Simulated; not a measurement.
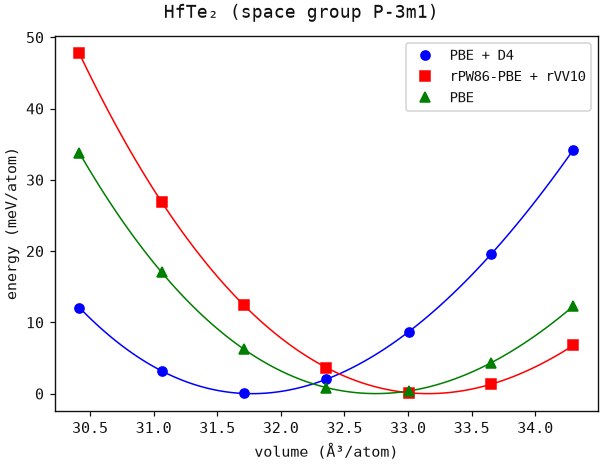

Computed with an electronic-structure code: plane-wave DFT, no spin polarisation; energies at scaled volumes of the given cell, shape and fractions fixed, counted from the fit's minimum, third-order Birch-Murnaghan fit. All runs: no spin polarisation.

| setting | value |
| --- | --- |
| k mesh | 8×8×4 |
| occupations | Fermi–Dirac |
| smearing width | 0.05 eV |
| wave cutoff | 420 eV |

Energy against volume, with one curve for each functional, for HfTe₂ (space group P-3m1).

Settings that differ: PBE + D4: density cutoff 1680 eV, potentials built-in PAW; rPW86-PBE + rVV10: density cutoff 2100 eV, potentials built-in PAW; PBE: density cutoff 1680 eV, potentials unnamed-code-PAW-large-core.

The fitted equilibrium volumes, smallest first, are PBE + D4 31.773, PBE 32.746, rPW86-PBE + rVV10 33.157 Å³/atom. The fitted bulk moduli, smallest first, are PBE 57.7, rPW86-PBE + rVV10 58.4, PBE + D4 62.1 GPa.

Keep in mind: the functional was run on potentials made for another functional (rPW86-PBE + rVV10); the atomic fractions, and in a volume scan the shape, are frozen while scaling, which makes layered, chain and framework solids too stiff.

Timing: 24 timed runs behind this (inputs of 3 atoms) took 2.6 to 34 s of wall time each (median 3.5 s), on 2 threads of Arm Neoverse V1 or Arm Neoverse V2. For example: PBE single point (7 runs), 2.8 to 3.6 s each; PBE equation of state, 22 s. This isn't a like-for-like benchmark. The hosts were shared, and the program was a development build.
